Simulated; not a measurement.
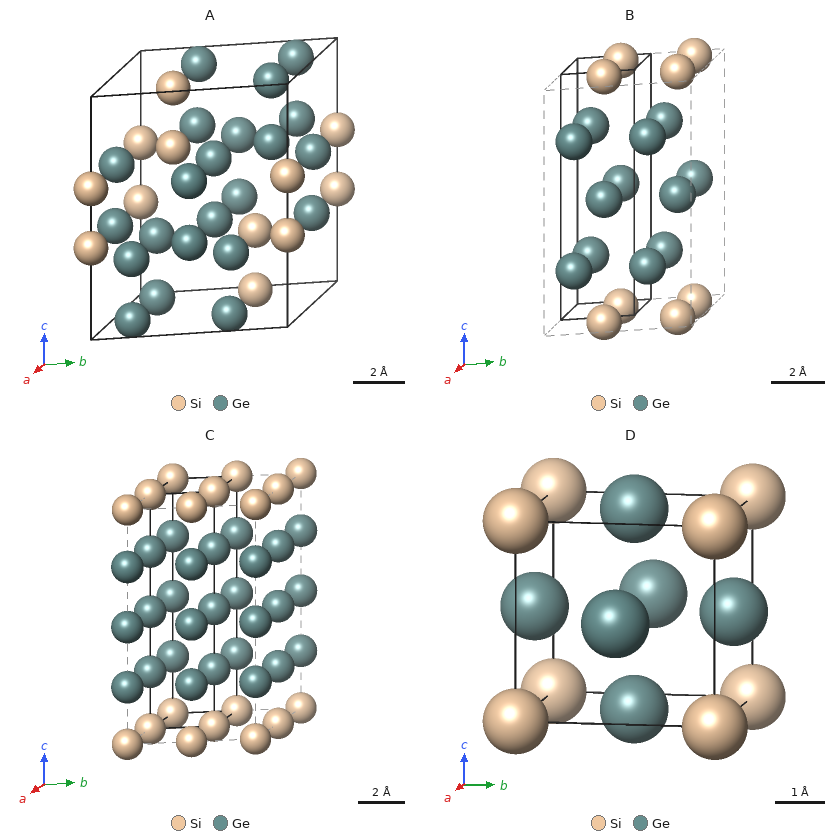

Four structures of SiGe3, each relaxed to rest (conventional cells in solid outline, small ones repeated, each panel with its own scale). Method: DFT PBE, scalar-relativistic, plane waves, PAW, without spin polarisation.

Give the type and space group of each panel.

Answer. A: 24 atoms a cell on a rhombohedral (trigonal R) lattice, R-3m; B: 4 atoms a cell on a primitive hexagonal lattice, P-6m2; C: 4 atoms a cell on a primitive hexagonal lattice, P6/mmm; D: Cu₃Au (L1₂) type, Pm-3m.

Rank them by energy, lowest first.

Answer. A, then C (+283 meV/atom), B (+402 meV/atom) and D (+423 meV/atom), energies at zero smearing.

Collect the results in a table.

Answer.
| panel | structure | E − E(lowest) (meV/atom) | volume (Å³/atom) | gap (eV) |
| --- | --- | --- | --- | --- |
| A | R-3m | 0 | 22.9 | 0.15 |
| C | P6/mmm | 283 | 18.3 | metal |
| B | P-6m2 | 402 | 18.2 | metal |
| D | Pm-3m | 423 | 18.5 | metal |

Some of these may be structure types tried for this composition rather than known phases, and the most stable form need not be among them. Gaps are taken on the k-mesh, the band path or extra points of each run.

Run times: 4 timed runs behind this (inputs of 4 to 8 atoms) took 25 s to 2.6 min of wall time each, on one thread of various AMD EPYC and Intel Xeon processors. Launch command: `dft run input.yaml --threads 1 --pin off --max-ram 2560MiB --backend cpu --events-out ev --progress --plain --runs-dir out`. The hosts were shared with other jobs. The program was a development build.
